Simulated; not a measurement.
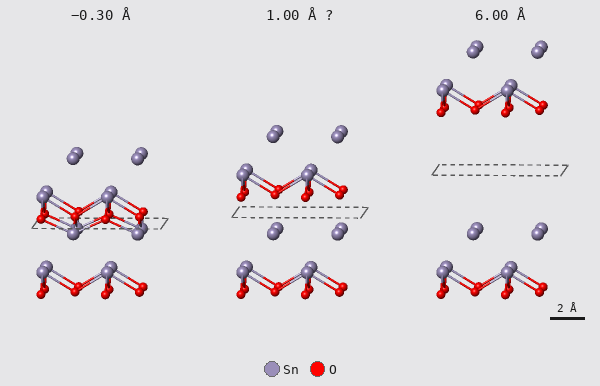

A scan of a crystal of SnO (Cmce): the crystal is pulled apart rigidly along the normal of the (0 0 1) plane of the conventional cell, at a cut between a plane of Sn below and one of O above, 1.15 Å apart. One cut stands in each cell, which starts 9.5 Å high; nothing is relaxed, and the dashed outline marks the cut. A ball-and-stick model of the layers on both sides of the cut, seen from the side, nearly along the cut plane.

These are results of DFT PBEsol, scalar-relativistic, plane waves, PAW, not measurements. Set-up: plane-wave cutoff 420 eV; k-point mesh 10 × 10 × 4; occupations gaussian; smearing width 0.15 eV; no spin polarisation. Energies (free energies at the smearing named) are counted from the relaxed crystal.

```
opening (Å)  ΔE per area (J/m²)
      −0.30                0.72
       0.00                0.00
       0.25                0.43
       0.50                1.48
       1.00                   ?
       1.50                5.55
       2.00                6.39
       3.00                7.00
       6.00                7.31
```

> Fill in the missing row.

A straight line between the two neighbours gives 3.52 J/m². A cubic through the four nearest rows (0.25, 0.50, 1.50, 2.00) gives, with Lagrange weights, (−0.4571)(0.43) + (1.0000)(1.48) + (0.6000)(5.55) + (−0.1429)(6.39) = 3.70 J/m². The calculation gives 3.91 J/m², so the cubic is 0.21 J/m² too low and the straight line 0.39 J/m² too low, as the curve bends downwards here.

The whole profile:

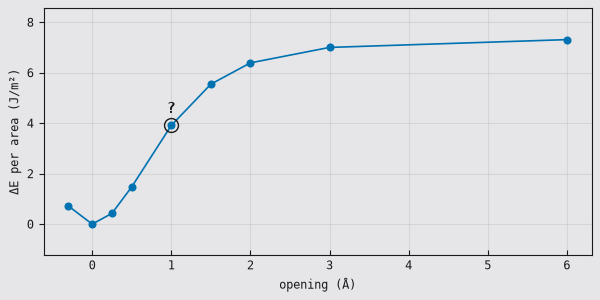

Limits of the set-up: without a dispersion correction the spacing of layers or molecules that only dispersion holds together is unreliable.

Cost: 9 of the runs behind this (PBEsol single point; inputs of 8 atoms) took 61 s to 2.4 min of wall time each (median 88 s), on 2 threads of AMD EPYC (Zen 3). Launch command: `dft run input.yaml --threads 2 --pin off --max-ram 5120MiB --backend cpu --events-out ev --progress --plain --runs-dir out`. The hosts were shared with other jobs. The program was a development build.
